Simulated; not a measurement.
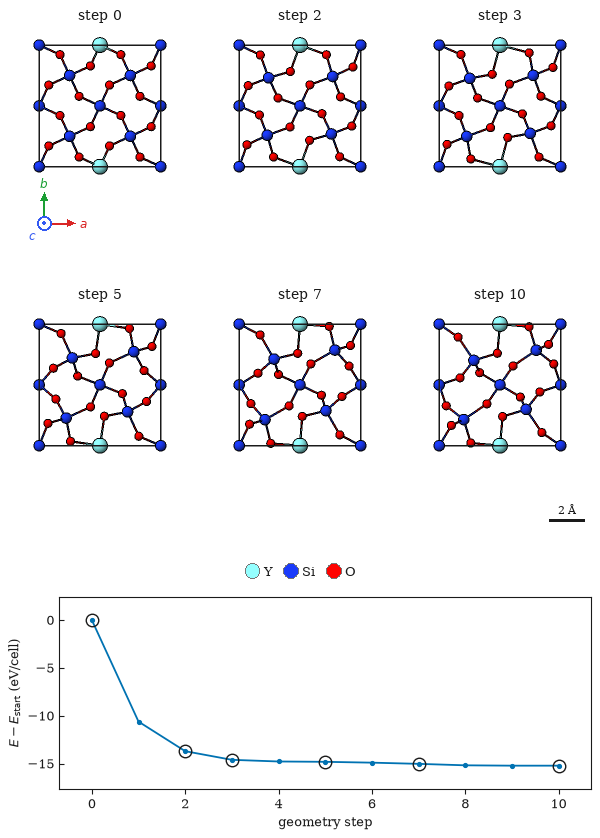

Frames of a relaxation of a defect cell of composition YSi₇O₁₆, marked on the history of the run. Style: ball-and-stick. Shown: the cell of the calculation, along the c axis.

Theory: DFT PBE, scalar-relativistic, plane waves, PAW.

Input
```yaml
crystal:
  lattice:
    - [-5.0262973975, 5.0262973975, 0.0]
    - [5.0262973975, 5.0262973975, 0.0]
    - [0.0, 0.0, -7.3717410235]
  atoms:
    - { symbol: "Y", position: [0.5, 0.0, 0.5], spin: 0.2 }
    - { symbol: Si, position: [1.0, 0.0, 0.0] }
    - { symbol: Si, position: [1.0, 0.5, 0.5] }
    - { symbol: Si, position: [0.5, 0.5, 0.0] }
    - { symbol: Si, position: [0.75, 0.25, 0.25] }
    - { symbol: Si, position: [0.25, 0.25, 0.75] }
    - { symbol: Si, position: [0.25, 0.75, 0.25] }
    - { symbol: Si, position: [0.75, 0.75, 0.75] }
    - { symbol: O, position: [0.5787606955, 0.1712393045, 0.375], spin: 0.2 }
    - { symbol: O, position: [0.0787606955, 0.1712393045, 0.875] }
    - { symbol: O, position: [0.0787606955, 0.6712393045, 0.375] }
    - { symbol: O, position: [0.5787606955, 0.6712393045, 0.875] }
    - { symbol: O, position: [0.6712393045, 0.4212393045, 0.125] }
    - { symbol: O, position: [0.1712393045, 0.4212393045, 0.625] }
    - { symbol: O, position: [0.1712393045, 0.9212393045, 0.125] }
    - { symbol: O, position: [0.6712393045, 0.9212393045, 0.625], spin: 0.2 }
    - { symbol: O, position: [0.8287606955, 0.0787606955, 0.125] }
    - { symbol: O, position: [0.3287606955, 0.0787606955, 0.625], spin: 0.2 }
    - { symbol: O, position: [0.3287606955, 0.5787606955, 0.125] }
    - { symbol: O, position: [0.8287606955, 0.5787606955, 0.625] }
    - { symbol: O, position: [0.9212393045, 0.3287606955, 0.375] }
    - { symbol: O, position: [0.4212393045, 0.3287606955, 0.875] }
    - { symbol: O, position: [0.4212393045, 0.8287606955, 0.375], spin: 0.2 }
    - { symbol: O, position: [0.9212393045, 0.8287606955, 0.875] }
  host:
    lattice:
      - [-2.5131486988, 2.5131486988, 3.6858705117]
      - [2.5131486988, -2.5131486988, 3.6858705117]
      - [2.5131486988, 2.5131486988, -3.6858705117]
    atoms:
      - { symbol: Si, position: [0.0, 0.0, 0.0] }
      - { symbol: Si, position: [0.75, 0.25, 0.5] }
      - { symbol: O, position: [0.375, 0.217478609, 0.342478609] }
      - { symbol: O, position: [0.967478609, 0.625, 0.842478609] }
      - { symbol: O, position: [0.782521391, 0.125, 0.157521391] }
      - { symbol: O, position: [0.875, 0.032521391, 0.657521391] }
basis:
  ecutwfc: 420
  xc_grid: 2
kpoints:
  mp_grid: { grid: [2, 2, 2], shift: [0.5, 0.5, 0.5] }
hamiltonian:
  xc: pbe
scf:
  occupations: { method: gaussian, width: 0.02 }
  lower_state_search: "off"
output:
  forces: true
  stress: false
  eigenvalues: true
  populations: true
  charged_corrections:
    defect_position: [0.5, 0.0, 0.5]
    epsilon: [[3.8795, 0.0, 0.0], [0.0, 3.8795, 0.0], [0.0, 0.0, 4.0911]]
magnetization:
  spin_polarized: true
relax:
  adjacent_minimum: "off"
  f_tol: 0.03
  max_steps: 40
```

Launched with:
```bash
dft run input.yaml --threads 8 --pin off --max-ram 16384MiB --backend cpu --events-out ev --progress --plain --runs-dir out
```

Describe the path.

Answer. The largest moves, 1.04 Å, are those of O11, O14, O20 and O21. O14 goes roughly along [−1 −1 0]. By element the largest moves are O 1.04 Å, Si 0.57 Å. Y stays in place. The lattice vectors keep their values. Among the contacts that change: Y1–O16 1.626 → 2.117 Å, Si5–O17 1.626 → 1.651 Å, Si5–O9 1.626 → 1.605 Å, Si2–O10 1.626 → 1.634 Å. Among the angles between lasting bonds that change: Y1–O16–Si8 146.8° → 122.4°, Si3–O21–Si5 146.8° → 153.8°, O11–Si3–O21 111.0° → 105.3°. The energy falls by 15.217 eV per cell of the calculation in 10 geometry steps. Largest force component: 16 eV/Å at the start, 0.021 eV/Å at the end. From step 0 to 2: O atoms move most (0.37 Å), energy −13.703 eV per cell of the calculation. From step 2 to 3: O atoms move most (0.20 Å), energy −0.902 eV per cell of the calculation. From step 3 to 5: O atoms move most (0.33 Å), energy −0.209 eV per cell of the calculation. From step 5 to 7: O atoms move most (0.40 Å), energy −0.212 eV per cell of the calculation. From step 7 to 10: O atoms move most (0.30 Å), energy −0.190 eV per cell of the calculation.

```json
{"step": "0", "E − E(0), meV/atom": "0.00", "largest force component, eV/Å": "15.8606"}
{"step": "1", "E − E(0), meV/atom": "-442.21", "largest force component, eV/Å": "5.3055"}
{"step": "2", "E − E(0), meV/atom": "-570.97", "largest force component, eV/Å": "1.3033"}
{"step": "3", "E − E(0), meV/atom": "-608.57", "largest force component, eV/Å": "0.3062"}
{"step": "4", "E − E(0), meV/atom": "-615.85", "largest force component, eV/Å": "0.2456"}
{"step": "5", "E − E(0), meV/atom": "-617.30", "largest force component, eV/Å": "0.5543"}
{"step": "6", "E − E(0), meV/atom": "-620.90", "largest force component, eV/Å": "0.1494"}
{"step": "7", "E − E(0), meV/atom": "-626.13", "largest force component, eV/Å": "0.1688"}
{"step": "8", "E − E(0), meV/atom": "-632.51", "largest force component, eV/Å": "0.2016"}
{"step": "9", "E − E(0), meV/atom": "-634.03", "largest force component, eV/Å": "0.0454"}
{"step": "10", "E − E(0), meV/atom": "-634.06", "largest force component, eV/Å": "0.0210"}
```

Limits of the set-up: the periodic images lie only 7.1 Å apart, so the values are limited by the cell's size.

Time and hardware: the PBE relaxation behind this (24 atoms in its input) took 20 s of wall time on 8 threads of Arm Neoverse V2, with a peak memory of 0.72 GiB. The machine was shared with other jobs. The program was a development build.
